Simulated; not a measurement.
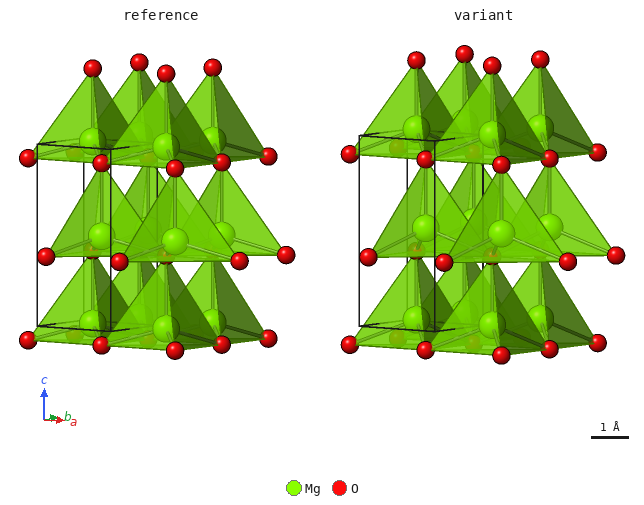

Left: a symmetric starting cell of MgO. Right: the same structure after one change, at the same scale. Style: polyhedral. Shown: the cell of the calculation, repeated 2 × 2 × 1 with one cell outlined, from a free direction.

Level of theory: DFT PBE, scalar-relativistic, plane waves, PAW. Set-up: plane-wave cutoff 420 eV; k-point mesh 9 × 9 × 6; occupations gaussian; smearing width 0.02 eV; no spin polarisation.

Q: What was changed?

A: The cell is strained by +4.7 % along c and +3.2 % across it (volume +11.4 %) and atoms are displaced by 0.10 Å relative to the cell. No relaxation follows. The starting cell wasn't computed here and needn't be at equilibrium, so the pressure needn't be due to the change alone.

Q: How do the computed properties respond?

A: The pressure is −4.8 GPa (not all of it need come from the change, since the unchanged cell can be under pressure at this level too). The principal stresses (compression positive) are 6.5 GPa along c and −10.5 GPa across it. The largest forces, 1.5 eV/Å, act on Mg and O. The forces point straight back along the displacements (cosine −1.00). Near-neighbour distances before and after: Mg–O 1.973 → 2.101 Å, Mg–O 1.995 → 1.878 Å. The space group stays P6_3mc (No. 186).

Time and hardware: the PBE single point behind this (4 atoms in its input) took 4.1 s (wall time) on one thread (processor not recorded). The command was `dft run input.yaml --threads 1 --pin off --max-ram 1331MiB --backend cpu --events-out ev --progress --plain --runs-dir out`. The program was a development build.
